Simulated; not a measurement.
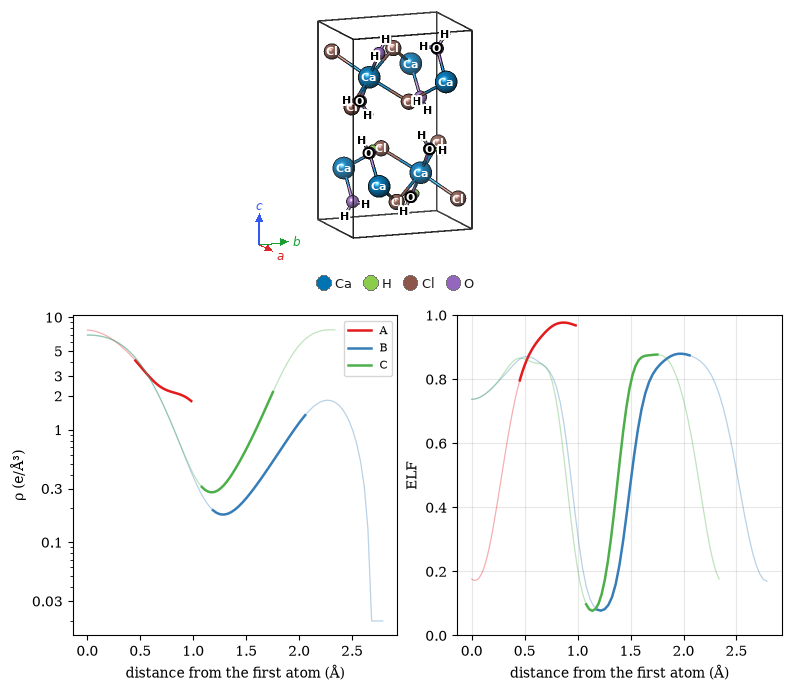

Figure. CaH4Cl2O2. Valence charge density (pseudo) and electron localisation function along straight lines between neighbouring atoms. Thin, pale parts lie inside the atomic spheres. The structure is drawn too.

Space group Pbcn; a cell that goes back to a database of computed crystals (as listed there, or changed since), not necessarily the ambient phase; not relaxed (largest force 0.6 eV/Å); computed pressure about −3 GPa in this cell.

These are results of DFT, LDA, plane-wave PAW, default files, scalar-relativistic, not measurements.

In a PAW calculation such maps are meaningful between the atoms, not at the nuclei.

Question: Which curve belongs to which contact (Ca–Cl, Ca–O and O–H)? The first atom named is at distance zero.

Answer: Curve A: O–H (0.98 Å): ρ is about 3.8 e/Å³ halfway; the ELF climbs to about 1 towards the hydrogen, as it does in any bond to H (an ordinary covalent bond to hydrogen). Curve B: Ca–Cl (2.79 Å): ρ at the midpoint is about 0.2 e/Å³; the ELF peaks at about 0.90 in the valence shell of Cl, 0.8 Å from its nucleus, and is about 0.20 at the midpoint; an ionic contact with no shared pair. Curve C: Ca–O (2.34 Å): the density is about 0.28 e/Å³ at the midpoint; the ELF is about 0.10 at the midpoint; an ionic contact with no shared pair.

The run behind this (36 atoms in its input) took 2.7 min on one thread of Arm Neoverse N1. Launch command: `dft run input.yaml --threads 1 --pin off --max-ram 2560MiB --backend cpu --events-out ev --progress --plain --runs-dir out`. The host was shared, and the program was a development build.
